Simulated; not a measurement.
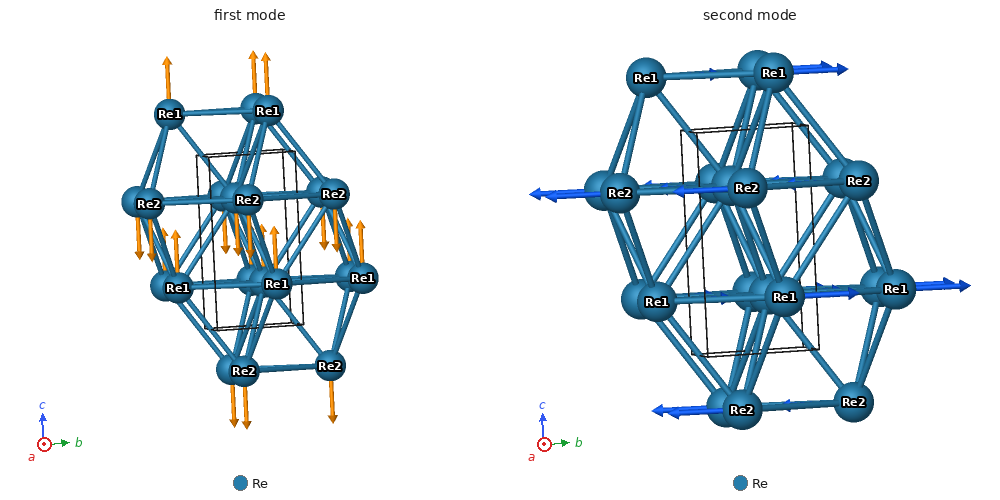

The system is Re (P6_3/mmc, No. 194; 2 atoms in the cell); the picture shows the reference structure; its two panels give the patterns of the first and the second mode as arrows. The energy is mapped over two normal modes frozen in (zone-centre modes of the 2-atom cell of this scan). The first coordinate is: amplitude of mode 4 (100 cm⁻¹), largest displacement; the second: amplitude of mode 6 (118 cm⁻¹), largest displacement. Nothing is relaxed (the cell and all other modes fixed). The scan uses a 7 × 7 grid; 28 points were computed and 21 follow by symmetry. Points are written as (first, second). Energies: eV per cell, counted from the lowest grid point. All numbers below come from DFT PBEsol, scalar-relativistic, plane waves, PAW. Settings: cutoff 420 eV, k-mesh 18×18×10 in the order of the run's cell vectors, gaussian smearing 0.15 eV, no spin polarisation.

Its coordinates:

```xyz
2
Lattice="2.7503 0.0000 0.0000 -1.3751 2.3818 0.0000 0.0000 0.0000 4.4433" Properties=species:S:1:pos:R:3 pbc="T T T"
Re    0.0000    1.5879    1.1108
Re    1.3751    0.7939    3.3325
```

Range: amplitude of mode 4 (100 cm⁻¹), largest displacement from −0.208 to 0.208 Å; amplitude of mode 6 (118 cm⁻¹), largest displacement from −0.079 to 0.079 Å.

What landscape does the calculation give?

Answer. The lowest grid point is at (0.000 Å, 0.000 Å). No other kind of well shows on this grid. The highest grid point, (−0.208 Å, 0.079 Å), lies 1.20 eV above the lowest.

```tsv
second ↓, first →	−0.208	−0.139	−0.069	0.000	0.069	0.139	0.208
0.079	1.20	0.45	0.13	0.06	0.13	0.45	1.20
0.053	1.13	0.40	0.09	0.03	0.09	0.40	1.13
0.026	1.09	0.37	0.06	0.01	0.06	0.37	1.09
0.000	1.08	0.36	0.05	0.00	0.05	0.36	1.08
−0.026	1.09	0.37	0.06	0.01	0.06	0.37	1.09
−0.053	1.13	0.40	0.09	0.03	0.09	0.40	1.13
−0.079	1.19	0.45	0.13	0.06	0.13	0.45	1.19
```

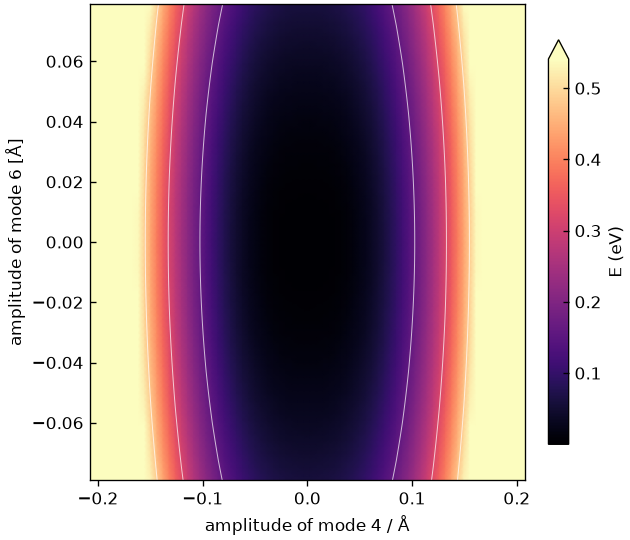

Drawn: a smooth colour map with a few white contour lines, one colour for all values above the top of the scale. Between grid points the surface is interpolated.

Time for the 28 points that were run: 14 min on 1 thread of Arm Neoverse N1, with other jobs on the host.
